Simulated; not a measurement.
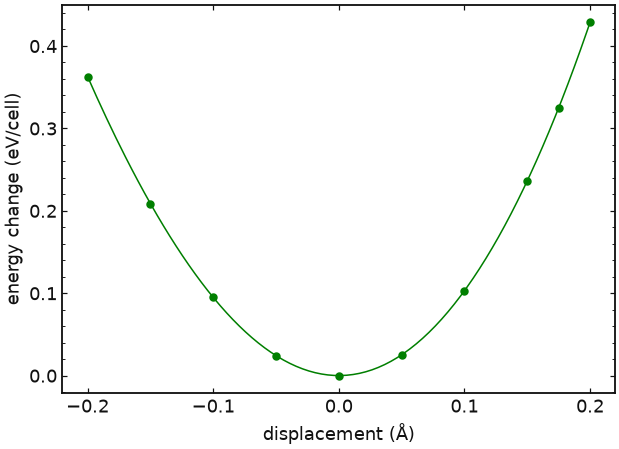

The figure shows the energy change against displacement for Al₃GaN₄, space group Pm (No. 6).

Starting cell:
```
CELL_PARAMETERS angstrom
5.08300 0.00000 -0.00018
0.00000 3.15106 0.00000
-0.00358 0.00000 5.45540
ATOMIC_POSITIONS crystal
Al 0.50017 0.50000 0.16730
Al 0.00065 0.50000 0.83503
Al 0.00094 0.00000 0.33148
Ga 0.49941 0.00000 0.66622
N 0.11010 0.00000 0.66627
N 0.12283 0.50000 0.16717
N 0.62584 0.50000 0.84123
N 0.62366 0.00000 0.32529
```

Calculation: one atom of a crystal moved along a line, all else fixed, by plane-wave density functional theory with PAW datasets, free energies less that of the undisturbed cell, pressure positive in compression; scalar-relativistic. Level: PBE, no spin polarisation.

- wave cutoff: 420 eV
- k mesh: 6×8×4
- occupations: Gaussian
- smearing width: 0.05 eV
- k shift: (0, 0, 0) (mesh steps)
- start: relaxed
- moved atom: 1
- direction: (−0.8138, 0, −0.5812) (Cartesian unit vector)

From this curve and the settings, what does the calculation give for the force along the direction (sum over moved atoms), pressure and gap on the k mesh at the same points?

The force along the direction (sum over moved atoms) falls from 3.46 eV/Å at displacement −0.200 Å to −4.46 eV/Å at 0.200 Å, and changes sign near 0.000 Å. The pressure goes from 1.070 GPa at displacement −0.200 Å to 1.369 GPa at 0.200 Å, not monotonically, with a low of 0.003 GPa at 0.000 Å. The gap on the k mesh stays open and runs from 3.133 eV at displacement −0.200 Å to 2.893 eV at 0.200 Å, with its largest value, 3.374 eV, at 0.000 Å.

```tsv
displacement (Å)	force along the direction (sum over moved atoms) (eV/Å)	pressure (GPa)	gap on the k mesh (eV)
-0.200	3.46	1.070	3.133
-0.150	2.69	0.608	3.207
-0.100	1.86	0.270	3.274
-0.050	0.96	0.066	3.332
0.000	0.00	0.003	3.374
0.050	-1.02	0.093	3.331
0.100	-2.10	0.344	3.239
0.150	-3.25	0.766	3.090
0.175	-3.85	1.044	2.997
0.200	-4.46	1.369	2.893
```

Timing: 10 of the runs behind this (PBE single point; inputs of 8 atoms) needed 7 to 14 s of wall time each (median 11 s), on 2 threads of Intel Xeon at 2.7 GHz. Launch command: `dft run input.yaml --threads 2 --pin off --max-ram 5120MiB --backend cpu --events-out ev --progress --plain --runs-dir out`. The hosts were shared with other jobs. The program was a development build.
